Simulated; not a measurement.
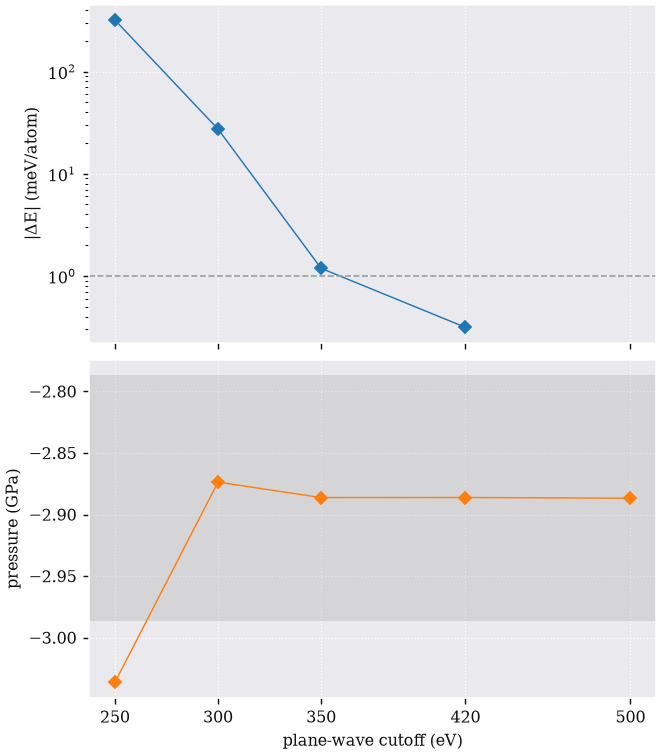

Convergence test: the plane-wave cutoff (density cutoff scaled with it) is varied and all else is held.
System: Sc (I4/mmm, 1 atom in the cell).
Method: DFT PBEsol, scalar-relativistic, plane waves, PAW; 16×16×16 k-mesh, Gaussian smearing of 0.1 eV.
ΔE is the free energy less its value at the largest setting, 500 eV.
Dashed lines or grey bands mark the tolerance: 1 meV/atom and 0.1 GPa.
The pressure holds the program's Pulay correction for the finite basis; without it, low cutoffs would be much further off.

From which setting is the free energy converged to 1 meV/atom?

The free energy is within 1 meV/atom of the largest setting's value from 420 eV on. It is off by 320 meV/atom at 250 eV, 27 meV/atom at 300 eV and 1.2 meV/atom at 350 eV (always above it). The smaller bases give higher energies, which fall towards the limit as the basis grows.

How does the pressure behave (tolerance 0.1 GPa)?

The pressure is within 0.1 GPa of the largest setting's value from 300 eV on. It is −3.04 GPa at 250 eV and −2.89 GPa at 500 eV.

Time and hardware: 5 timed runs behind this (PBEsol single point) took 0.63 to 1.1 s of wall time each (median 0.75 s), on 2 threads (processor not recorded). The program was a development build.
